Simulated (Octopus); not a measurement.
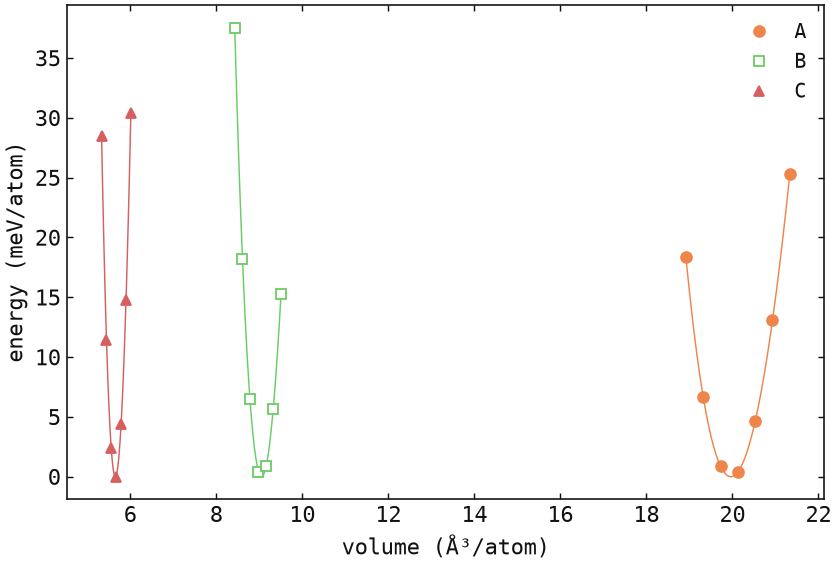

Plotted: energy against volume, with one curve for each compound, for BN, C and Si (all in space group P6_3/mmc (No. 194)). The labels are replaced by letters.

Method: DFT on a real-space grid with pseudopotentials, no spin polarisation; energies at scaled volumes of the given cell, shape and fractions fixed, counted from the fit's minimum, third-order Birch-Murnaghan fit (Octopus 16.4). Level: PBEsol.

occupations Fermi–Dirac; smearing width 0.05 eV; potentials pseudodojo_pbesol.

Q: Which letter stands for which compound?

A: A: Si; B: BN; C: C.

Limits of the calculation: the atomic fractions, and in a volume scan the shape, are frozen while scaling, which makes layered, chain and framework solids too stiff.

Cost: 21 of the runs behind this (PBEsol equation of state; inputs of 4 atoms) took 1.7 to 56 min of wall time each (median 5.3 min), on one thread of Arm Neoverse V1 or Intel Xeon 6975P-C (Granite Rapids). The hosts were shared with other jobs.
